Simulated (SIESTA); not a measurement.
## A series of single points on InPd

System: InPd (Pm-3m, 2 atoms in the cell).
Method: Kohn-Sham DFT of a periodic cell, LDA, PseudoDojo 0.4 standard, converted to PSML, no spin polarisation (SIESTA 5.4.2).

The 7 runs differ only in the geometry, by an even scaling of the cell at fixed fractional positions. The structure derives from a Materials Project entry.

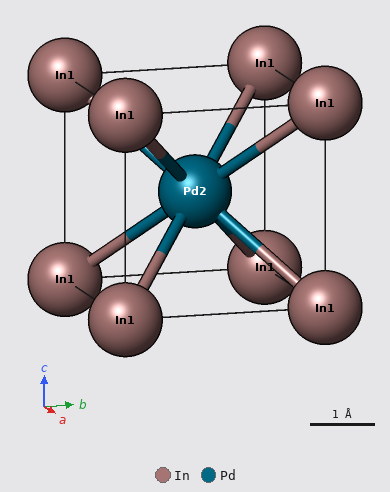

Figure 1. The structure of run 4 (ball-and-stick view of the cell of the calculation, seen slightly off an axis; atoms are numbered from 1 in the order of the input). An atom can appear more than once, as a periodic image.

**Input of run 4**
```
SystemName                      InPd
SystemLabel                     InPd
NumberOfSpecies                 2
NumberOfAtoms                   2
%block ChemicalSpeciesLabel
  1  49 In
  2  46 Pd
%endblock ChemicalSpeciesLabel

LatticeConstant                 1.0 Ang
%block LatticeVectors
     3.2718847800     0.0000000000     0.0000000000
     0.0000000000     3.2718847800     0.0000000000
     0.0000000000     0.0000000000     3.2718847800
%endblock LatticeVectors
AtomicCoordinatesFormat         Fractional
%block AtomicCoordinatesAndAtomicSpecies
     0.0000000000     0.0000000000     0.0000000000  1  In
     0.5000000000     0.5000000000     0.5000000000  2  Pd
%endblock AtomicCoordinatesAndAtomicSpecies

%block kgrid.MonkhorstPack
    8   0   0  0.0
    0   8   0  0.0
    0   0   8  0.0
%endblock kgrid.MonkhorstPack
XC.Functional                   LDA
XC.Authors                      PW92
PAO.BasisSize                   DZP
PAO.EnergyShift                 0.003 Ry
Mesh.Cutoff                     800 Ry
OccupationFunction              FD
ElectronicTemperature           0.05 eV
MaxSCFIterations                120
SCF.MustConverge                false
SCF.Mixer.Method                Pulay
SCF.Mixer.Weight                0.25
SCF.Mixer.History               8
SCF.DM.Tolerance                5.0e-05
SCF.H.Tolerance                 1.0e-03 eV
WriteForces                     true
Charge.Mulliken                 end
%block PAO.Basis
  In 4
  n=5 0 2
    6.941 0.000
  n=5 1 2
    9.500 0.000
  n=4 2 2
    4.114 0.000
  n=5 2 1
    9.500
  Pd 5
  n=4 0 2
    2.827 0.000
  n=5 0 2
    8.463 0.000
  n=4 1 2
    3.241 0.000
  n=5 1 1
    8.463
  n=4 2 2
    5.842 0.000
%endblock PAO.Basis
```

Command:
```bash
siesta < InPd.fdf > InPd.out 2>&1
```

Lattice vectors (Å) and fractional positions of run 4:
```
   3.271885    0.000000    0.000000
   0.000000    3.271885    0.000000
   0.000000    0.000000    3.271885
In  0.000000  0.000000  0.000000
Pd  0.500000  0.500000  0.500000
```

Run 3 differs from it as follows:
```diff
-     3.2718847800     0.0000000000     0.0000000000
-     0.0000000000     3.2718847800     0.0000000000
-     0.0000000000     0.0000000000     3.2718847800
+     3.2499251601     0.0000000000     0.0000000000
+     0.0000000000     3.2499251601     0.0000000000
+     0.0000000000     0.0000000000     3.2499251601
```

**Results, with one run withheld**

| run | volume per atom (Å³) | free energy per atom, from the lowest run given (meV) | pressure (GPa) |
| --- | --- | --- | --- |
| 1 | 16.462 | 0.59 | 1.99 |
| 2 | 16.813 | 0.00 | −1.39 |
| 3 | 17.163 | ? | ? |
| 4 | 17.513 | 18.71 | −6.85 |
| 5 | 17.863 | 36.20 | −9.05 |
| 6 | 18.214 | 58.19 | −11.00 |
| 7 | 18.564 | 83.97 | −12.57 |

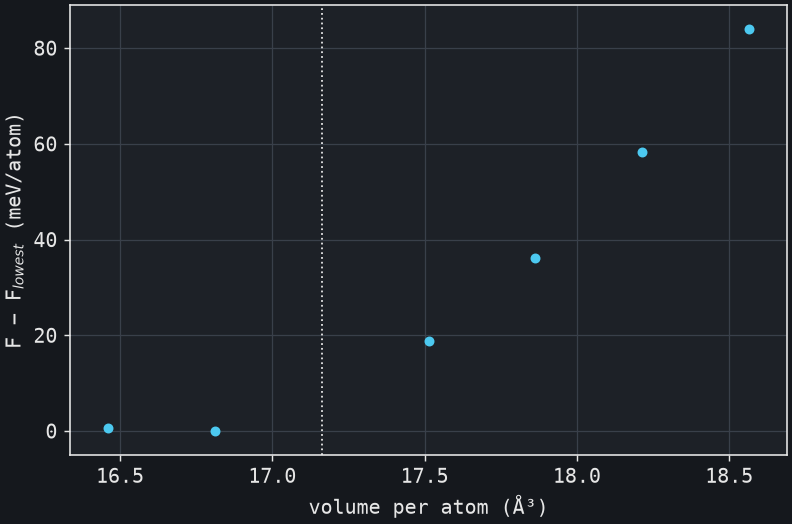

Figure 2. Free energy per atom of the runs given; the dotted line marks run 3.

Estimate the energy of run 3 from the others.

A cubic polynomial in V^(−2/3) (the Birch–Murnaghan form), fitted to the 6 runs given, misses them by at most 0.01 meV per atom. With x = V^(−2/3) − 0.14810 Å⁻², it reads F = 20.123 − 7880.1 x + 7.2137e+05 x² + 4.922e+06 x³ (meV per atom). At run 3 it gives 6.36 meV per atom, and the run itself gives 6.36. The slope of the fit gives a pressure −dF/dV of −4.35 GPa there, and the run prints −4.36 GPa. The fit has its minimum at 16.663 Å³ per atom, where V d²F/dV² gives 160 GPa: the bulk modulus at this level, since symmetry fixes the shape and the positions.

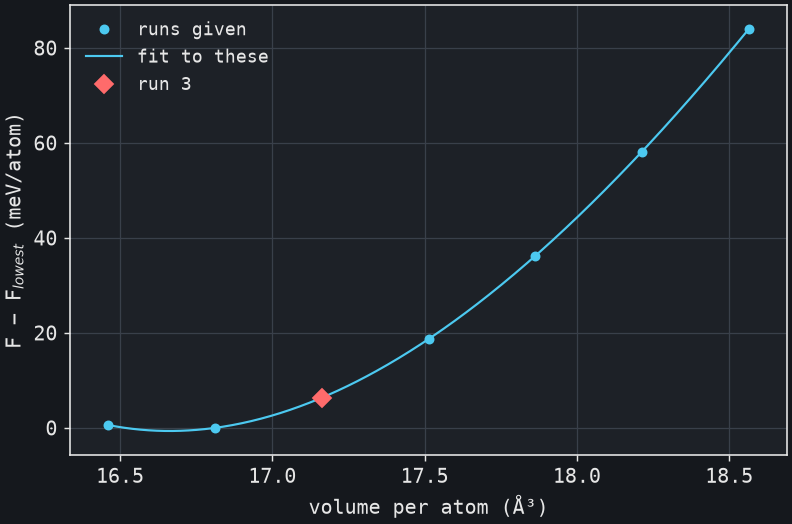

Figure 3. The fit and the withheld run.

**Some lines of the output (run 3)**
```
[...]
outcell: Cell volume (Ang**3)        :     34.3258
stepf: Fermi-Dirac step function
siesta: Etot    =     -5473.477850
siesta: FreeEng =     -5473.483046
        iscf     Eharris(eV)        E_KS(eV)     FreeEng(eV)     dDmax    Ef(eV) dHmax(eV)
siesta: E_KS(eV) =            -5475.6715
siesta: E_KS - E_eggbox =     -5475.6715
siesta: Etot    =     -5475.671528
siesta: FreeEng =     -5475.681568
siesta:         Fermi =      -5.869204
siesta: Cell volume =         34.325754 Ang**3
    Orbital volume contribution        =           3.303716 eV
```

Notes: Points of doubt noted for this run: mulliken charges mean little with such far-reaching orbitals. With a small basis of atomic orbitals these values can differ much from converged plane-wave results.

Timing: 7 timed runs behind this (LDA single point; inputs of 2 atoms) took 2 to 2.6 min of wall time each (median 2.2 min), on one thread of Arm Neoverse V2. Launch command of the longest: `siesta InPd.fdf > InPd.out 2>&1`. The hosts were shared with other jobs.
